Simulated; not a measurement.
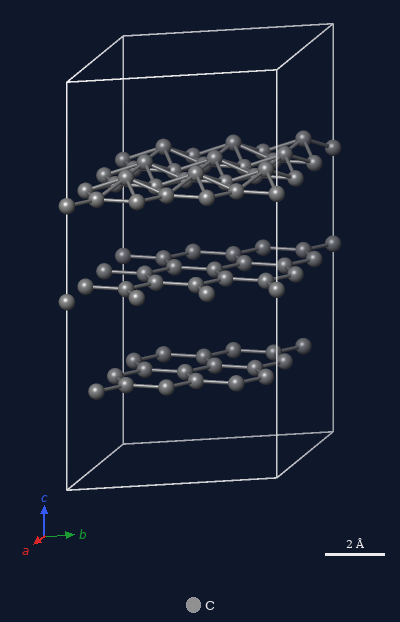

**Figure 1.** The starting structure (ball-and-stick view of the 3 × 3 repeat of the cell, with the vacuum cut short, seen slightly off an axis). An atom can appear more than once, as a periodic image. Near neighbours in the periodic cell (some may lie outside the picture): C has 3 C at 1.42 Å; C has 6 C at 1.42 to 1.52 Å.

# Geometry relaxation, with input and output: C (part 1 of 4)

C (slab, 7 atoms in the cell), computed with DFT PBE+D3(BJ), scalar-relativistic, plane waves, PAW, spin-polarised.

The structure derives from an entry of the Crystallography Open Database. The input holds or restrains some coordinates. It belongs to a series of runs on one base structure; here: C put at a hollow C-C site.

Input file:
```yaml
crystal:
  lattice:
    - [2.4650495083, 0.0, 0.0]
    - [-1.2325247542, 2.1347954958, 0.0]
    - [0.0, 0.0, 25.6987123419]
  atoms:
    - { symbol: C, position: [0.6666666667, 0.3333333333, 0.3307558716] }
    - { symbol: C, position: [0.3333333333, 0.6666666667, 0.3308185209] }
    - { symbol: C, position: [0.3333333333, 0.6666666667, 0.4610562199] }
    - { symbol: C, position: [0.0, 0.0, 0.4611188691] }
    - { symbol: C, position: [0.0, 0.0, 0.5913565682] }
    - { symbol: C, position: [0.6666666667, 0.3333333333, 0.5914192174] }
    - { symbol: C, position: [0.3333333333, 0.6666666667, 0.6124319434], spin: 2.0 }
basis:
  ecutwfc: 420
kpoints:
  mp_grid: { grid: [12, 12, 1] }
hamiltonian:
  xc: pbe
  dispersion: d3bj
scf:
  occupations: { method: gaussian, width: 0.05 }
output:
  forces: true
  eigenvalues: true
  populations: true
  write_density: true
  write_potential: true
  elf: true
  volumetric_format: npy
magnetization:
  spin_polarized: true
relax:
  adjacent_minimum: "off"
  f_tol: 0.03
  max_steps: 70
  constraints: [{ sites: [0, 1] }]
efield:
  axis: 3
  dipole_correction: true
  ramp_width: 0.04
```

Command:
```bash
dft run input.yaml --threads 1 --pin off --max-ram 2560MiB --backend cpu --events-out ev --progress --plain --runs-dir out
```

What the program printed:
```
Engine: dft, aarch64-unknown-linux-gnu
Pseudopotentials: kind: paw
Pseudopotential: C, paw, valence charge 4, recommended cutoff 420 eV (normal), C.paw
Functional definition: PBE
  parameter kappa = 0.804
  parameter beta = 0.06672455060314922
  exchange = pbe_x(kappa = kappa, mu = beta*pi^2/3)
  correlation = pbe_c(beta = beta)
Crystal: 7 atoms, lattice volume = 135.236 Å³
Basis set: ecut = 420 eV, 2551 PW (Γ), exchange–correlation on 36×36×360 points (8 copies of the dense FFT grid, shifted against one another)
Bands: 22, of which v1, the nominal top of the filled ones, is band 14 counted from 1 (13 counted from 0)
Symmetry: 6 space group operations
k-points: 19 of 144 (time reversal used)
Non-local potential: C, projectors of the file, l = 0: 2, l = 1: 2, l = 2: 1
PAW form: soft (Blöchl's): semilocal exchange-correlation on the pseudo side does not see the compensation charge
PAW one-centre angular grid: C, 110 points (default); XC on 64 Gauss nodes
Initial density: superposition of atomic densities (neutral atoms: chi_scale 0, normalization atom)
Starting moments: Σ|m| = 2 μB on 1 of 7 sites
Initial wavefunctions: pseudopotential atomic-orbital guess
Functional: x = pbe(κ = 0.804, μ = 0.2195149727645171), c = pbe(β = 0.06672455060314922)
SCF iter   1: F=—  HF=-1744.755311 eV  |F-HF|=—  |Δ(HF+E_count)|=         —  Δρ=4.74e-2 (↑4.12e-2 ↓4.74e-2)  dr2=8.45e0  dr2_m=5.67e-1  M=0.785 μB ∫|m|=0.785 μB  β_m=0.30  ethr=3.10e-3  p=0.000 e·Å  D=1.29e-7 V/Å  ΔV_dip=-0.00 eV  dr2_dipole=2.06e-2  V_vac-E_F(+/−)=8.53/8.53 eV  ⟨swp⟩=8.7  Hψ=5398  notcnv=0  defer=6
efield: sawtooth ramp at fractional position 0.9516 (placed from the atoms, in the widest stretch of the axis that holds none; the zero of the levels goes with the place), width 0.0400; the density the first Hamiltonian is built on has a dipole p = 0.000 e·Å; the dipole correction subtracts the counter field D = 1.29e-7 V/Å, which shifts the + side's vacuum level by -0.00 eV against the − side's; the planar-averaged density in the ramp window peaks in size at 3.1e-7 e/Å³
preconditioner: auto → LDOS  [metal: Δε(μ)=0.043 eV  Ē_g=16.735 eV  σ=0.050 eV  W_gap=0.46  n_scr=16 (ndim 8)  ℏωp=16.7 eV  f_vac=0.570  D(μ)=1.26/eV (n_scr^D=10)]
spin=Collinear: LDOS preconditioning applied to the charge; magnetization (m = ρ↑ − ρ↓) channel mixes plain (no charge-response kernel on spin).
SCF iter   2: F=—  HF=-1743.007882 eV  |F-HF|=—  |Δ(HF+E_count)|=    1.75e0  Δρ=3.29e-2 (↑2.79e-2 ↓3.29e-2)  dr2=3.40e0  dr2_m=3.70e-1  M=0.653 μB ∫|m|=0.653 μB  β_m=0.30  ethr=3.10e-3  p=0.002 e·Å  D=2.57e-3 V/Å  ΔV_dip=-0.07 eV  dr2_dipole=3.95e-2  V_vac-E_F(+/−)=6.82/6.88 eV  ⟨swp⟩=2.4  Hψ=1772  notcnv=0  defer=114  κ⁻¹=1.0e0(r=1)
SCF iter   3: F=—  HF=-1742.171205 eV  |F-HF|=—  |Δ(HF+E_count)|=   8.37e-1  Δρ=1.88e-2 (↑1.65e-2 ↓1.88e-2)  dr2=5.08e-1  dr2_m=3.30e-1  M=0.332 μB ∫|m|=0.356 μB  β_m=0.30  ethr=3.10e-3  p=-0.000 e·Å  D=-1.38e-4 V/Å  ΔV_dip=0.00 eV  dr2_dipole=1.65e-1  V_vac-E_F(+/−)=4.78/4.78 eV  ⟨swp⟩=3.7  Hψ=1832  notcnv=0  defer=121  κ⁻¹=6.3e-3(r=2)
SCF iter   4: F=—  HF=-1742.318786 eV  |F-HF|=—  |Δ(HF+E_count)|=   1.48e-1  Δρ=1.60e-2 (↑1.29e-2 ↓1.60e-2)  dr2=4.44e-1  dr2_m=2.02e-1  M=0.251 μB ∫|m|=0.270 μB  β_m=0.30  ethr=1.82e-3  p=-0.025 e·Å  D=-3.29e-2 V/Å  ΔV_dip=0.84 eV  dr2_dipole=2.39e-2  V_vac-E_F(+/−)=4.96/4.12 eV  ⟨swp⟩=2.3  Hψ=1272  notcnv=0  defer=107  κ⁻¹=5.1e-3(r=3)
SCF iter   5: F=—  HF=-1742.375522 eV  |F-HF|=—  |Δ(HF+E_count)|=   5.67e-2  Δρ=1.23e-2 (↑9.43e-3 ↓1.23e-2)  dr2=2.40e-1  dr2_m=1.08e-1  M=0.244 μB ∫|m|=0.254 μB  β_m=0.30  ethr=1.59e-3  p=-0.026 e·Å  D=-3.43e-2 V/Å  ΔV_dip=0.88 eV  dr2_dipole=5.42e-2  V_vac-E_F(+/−)=5.23/4.35 eV  ⟨swp⟩=2.3  Hψ=891  notcnv=0  defer=109  κ⁻¹=4.5e-3(r=4)
SCF iter   6: F=—  HF=-1742.431705 eV  |F-HF|=—  |Δ(HF+E_count)|=   5.62e-2  Δρ=7.66e-3 (↑7.66e-3 ↓7.27e-3)  dr2=1.97e-1  dr2_m=6.43e-2  M=0.197 μB ∫|m|=0.211 μB  β_m=0.30  ethr=8.58e-4  p=-0.070 e·Å  D=-9.39e-2 V/Å  ΔV_dip=2.41 eV  dr2_dipole=7.62e-2  V_vac-E_F(+/−)=6.31/3.89 eV  ⟨swp⟩=3.0  Hψ=1475  notcnv=0  defer=110  κ⁻¹=1.0e-3(r=5)
SCF iter   7: F=—  HF=-1742.440242 eV  |F-HF|=—  |Δ(HF+E_count)|=   8.54e-3  Δρ=6.70e-3 (↑5.32e-3 ↓6.70e-3)  dr2=3.93e-2  dr2_m=4.02e-2  M=0.178 μB ∫|m|=0.184 μB  β_m=0.47  ethr=7.02e-4  p=-0.044 e·Å  D=-5.88e-2 V/Å  ΔV_dip=1.51 eV  dr2_dipole=1.57e-2  V_vac-E_F(+/−)=5.87/4.36 eV  ⟨swp⟩=2.7  Hψ=1220  notcnv=0  defer=114
Mixer restart at iter 7: flushing history
spin-set hold released at iteration 7 (site moments contracting): the magnetisation degrees of freedom join the quasi-Newton model from the next iteration; the mixer history was flushed
SCF iter   8: F=—  HF=-1742.470453 eV  |F-HF|=—  |Δ(HF+E_count)|=   3.02e-2  Δρ=5.22e-3 (↑4.59e-3 ↓5.22e-3)  dr2=4.08e-2  dr2_m=2.69e-2  M=0.074 μB ∫|m|=0.094 μB  β_m=0.44  ethr=1.40e-4  p=-0.059 e·Å  D=-7.92e-2 V/Å  ΔV_dip=2.03 eV  dr2_dipole=9.78e-3  V_vac-E_F(+/−)=5.98/3.94 eV  ⟨swp⟩=2.7  Hψ=1228  notcnv=0  defer=114
density mixer auto → msr1: a metal under ldos (density of states about μ 0.55 of a free-electron gas's, 16 screened modes)
SCF iter   9: F=—  HF=-1742.487206 eV  |F-HF|=—  |Δ(HF+E_count)|=   1.68e-2  Δρ=4.01e-3 (↑2.93e-3 ↓4.01e-3)  dr2=4.80e-2  dr2_m=1.31e-2  M=0.072 μB ∫|m|=0.083 μB  β_m=0.23  ethr=1.40e-4  p=-0.037 e·Å  D=-4.93e-2 V/Å  ΔV_dip=1.27 eV  dr2_dipole=1.98e-2  V_vac-E_F(+/−)=6.00/4.73 eV  ⟨swp⟩=3.2  Hψ=1397  notcnv=0  defer=109
SCF iter  10: F=—  HF=-1742.489965 eV  |F-HF|=—  |Δ(HF+E_count)|=   2.76e-3  Δρ=1.63e-3 (↑1.20e-3 ↓1.63e-3)  dr2=2.37e-3  dr2_m=2.12e-3  M=0.048 μB ∫|m|=0.053 μB  β_m=0.37  ethr=1.40e-4  p=-0.051 e·Å  D=-6.83e-2 V/Å  ΔV_dip=1.76 eV  dr2_dipole=1.99e-6  V_vac-E_F(+/−)=6.02/4.26 eV  ⟨swp⟩=2.8  Hψ=1253  notcnv=0  defer=108
SCF iter  11: F=—  HF=-1742.492211 eV  |F-HF|=—  |Δ(HF+E_count)|=   2.25e-3  Δρ=5.65e-4 (↑3.88e-4 ↓5.65e-4)  dr2=2.52e-4  dr2_m=2.38e-4  M=0.019 μB ∫|m|=0.023 μB  β_m=0.46  ethr=8.46e-6  p=-0.052 e·Å  D=-6.97e-2 V/Å  ΔV_dip=1.79 eV  dr2_dipole=6.18e-7  V_vac-E_F(+/−)=6.05/4.26 eV  ⟨swp⟩=2.1  Hψ=1524  notcnv=0  defer=114
SCF iter  12: F=—  HF=-1742.492571 eV  |F-HF|=—  |Δ(HF+E_count)|=   3.60e-4  Δρ=3.60e-4 (↑3.03e-4 ↓3.60e-4)  dr2=2.29e-3  dr2_m=9.91e-5  M=0.007 μB ∫|m|=0.010 μB  β_m=0.73  ethr=9.01e-7  p=-0.052 e·Å  D=-6.90e-2 V/Å  ΔV_dip=1.77 eV  dr2_dipole=1.03e-3  V_vac-E_F(+/−)=6.06/4.29 eV  ⟨swp⟩=2.1  Hψ=1337  notcnv=0  defer=114  recentre
SCF iter  13: F=—  HF=-1742.492760 eV  |F-HF|=—  |Δ(HF+E_count)|=   1.89e-4  Δρ=3.46e-4 (↑2.87e-4 ↓3.46e-4)  dr2=4.86e-3  dr2_m=4.23e-5  M=0.007 μB ∫|m|=0.008 μB  β_m=0.79  ethr=9.01e-7  p=-0.053 e·Å  D=-7.09e-2 V/Å  ΔV_dip=1.82 eV  dr2_dipole=1.89e-3  V_vac-E_F(+/−)=6.07/4.25 eV  ⟨swp⟩=2.7  Hψ=1161  notcnv=0  defer=116
SCF iter  14: F=—  HF=-1742.492764 eV  |F-HF|=—  |Δ(HF+E_count)|=   4.14e-6  Δρ=2.01e-4 (↑1.60e-4 ↓2.01e-4)  dr2=3.09e-3  dr2_m=6.69e-6  M=0.002 μB ∫|m|=0.003 μB  β_m=0.68  ethr=9.01e-7  p=-0.053 e·Å  D=-7.12e-2 V/Å  ΔV_dip=1.83 eV  dr2_dipole=1.37e-3  V_vac-E_F(+/−)=6.08/4.25 eV  ⟨swp⟩=2.5  Hψ=1250  notcnv=0  defer=116
SCF iter  15: F=—  HF=-1742.492712 eV  |F-HF|=—  |Δ(HF+E_count)|=   5.24e-5  Δρ=1.08e-4 (↑9.92e-5 ↓1.08e-4)  dr2=9.05e-4  dr2_m=1.07e-6  M=0.001 μB ∫|m|=0.001 μB  β_m=0.64  ethr=9.01e-7  p=-0.053 e·Å  D=-7.07e-2 V/Å  ΔV_dip=1.82 eV  dr2_dipole=3.83e-4  V_vac-E_F(+/−)=6.08/4.26 eV  ⟨swp⟩=1.1  Hψ=780  notcnv=0  defer=116
SCF iter  16: F=—  HF=-1742.492701 eV  |F-HF|=—  |Δ(HF+E_count)|=   1.08e-5  Δρ=6.09e-5 (↑6.09e-5 ↓6.01e-5)  dr2=3.88e-4  dr2_m=3.00e-7  M=0.001 μB ∫|m|=0.001 μB  β_m=0.66  ethr=9.01e-7  p=-0.053 e·Å  D=-7.05e-2 V/Å  ΔV_dip=1.81 eV  dr2_dipole=1.66e-4  V_vac-E_F(+/−)=6.08/4.27 eV  ⟨swp⟩=1.0  Hψ=739  notcnv=0  defer=116
SCF iter  17: F=—  HF=-1742.492693 eV  |F-HF|=—  |Δ(HF+E_count)|=   8.52e-6  Δρ=1.60e-5 (↑1.33e-5 ↓1.60e-5)  dr2=9.83e-6  dr2_m=6.93e-8  M=0.000 μB ∫|m|=0.000 μB  β_m=0.71  ethr=8.04e-8  p=-0.052 e·Å  D=-7.01e-2 V/Å  ΔV_dip=1.80 eV  dr2_dipole=3.99e-6  V_vac-E_F(+/−)=6.08/4.28 eV  ⟨swp⟩=23.1  Hψ=9088  notcnv=0
SCF iter  18: F=—  HF=-1742.492693 eV  |F-HF|=—  |Δ(HF+E_count)|=   2.21e-7  Δρ=4.92e-6 (↑4.92e-6 ↓4.68e-6)  dr2=3.19e-7  dr2_m=1.07e-8  M=0.000 μB ∫|m|=0.000 μB  β_m=0.70  ethr=3.51e-8  p=-0.052 e·Å  D=-7.02e-2 V/Å  ΔV_dip=1.80 eV  dr2_dipole=7.13e-8  V_vac-E_F(+/−)=6.08/4.27 eV  ⟨swp⟩=14.8  Hψ=6604  notcnv=0
SCF iter  19: F=-1742.492693 eV  HF=-1742.492693 eV  |F-HF|=1.01e-7  |Δ(HF+E_count)|=   1.25e-7  Δρ=2.64e-6 (↑2.47e-6 ↓2.64e-6)  dr2=2.11e-8  dr2_m=3.41e-9  M=0.000 μB ∫|m|=0.000 μB  ethr=1.14e-9  p=-0.052 e·Å  D=-7.02e-2 V/Å  ΔV_dip=1.80 eV  dr2_dipole=3.31e-10  V_vac-E_F(+/−)=6.08/4.27 eV  ⟨swp⟩=12.5  Hψ=5960  notcnv=0
WARN: the starting moments were not kept: the SCF closed with an absolute magnetisation of 1.2e-4 μB, where they sum to 2 μB in size (1 site). That is at most 0.1 of that sum. Measured as dr2_m measures the in/out step, that magnetisation stands 4.3e-9 eV from none, at or under the dr2_threshold of 2.3e-5 eV: it is no larger than a step whose dr2_m would equal this threshold. The system may hold no moment; this SCF shows only that its start led to no more than that. To try another start: raise the starting moments (crystal.atoms[].spin, magnetization.per_species, magnetization.initial_magnetization, or on a non-collinear deck that types none of these the spinor_matrix: blocks that start its atoms; where the total moment is fixed, keep their sum and leave initial_magnetization as it is; typed ones take the place of any that the run laid by itself, positive ones on a crystal's lanthanoids without a Hubbard term where scf.initial_density.shell_occupations: [] is typed) or, if the notice of its spin-set hold's release reads "site moments contracting" or "site moments show no strong build", lengthen the hold (scf.mixing.spin_hold: { on: { confirm: 4 } }). Each may lead to a state that holds a moment. A second SCF, from the converged charge density, with the starting moments and any scf.initial_density.shell_occupations laid on it anew, would have followed, and was not run: the deck does not ask for one (magnetization.retry_lost_moments is false, the default). To let it run, set magnetization.retry_lost_moments: true and run the deck again, where that key's refused combinations let it; where memory then withholds it, that run's warning says so.
SCF 1 converged in 19 iterations: F = -1742.492693 eV  dr2 = 2.11e-8
  greatest PAW one-centre occupation: 0.705 electrons in one spin orbital (limit 2), on the C atom at site 6 (counted from 0), in its partial waves of l = 0
relax step   1: F+E_penalty+E_count = -1742.49269308 eV  Δ(F+E_penalty+E_count) = +0.000e0 eV  max|allowed force component| = 9.796e0 eV/Å  Δτ_max = 0.0000 Å  (19 SCF iters, dr2 threshold 2.25e-5 eV, accepted)
Initial density: handed on by an earlier stage of this run
Starting moments: Σ|m| = 2 μB on 1 of 7 sites; this step starts from the density that it was given
Initial wavefunctions: those handed on with the density
iter 1 solved again at ethr=1.74e-3 eV; its pass at ethr=3.10e-3 eV (dr2=4.86e-1 eV) is discarded
```

Timing: the PBE+D3(BJ) relaxation behind this (7 atoms in its input) took 16 min of wall time on one thread of Arm Neoverse N1, with a peak memory of 0.47 GiB. The host was shared, and the program was a development build.
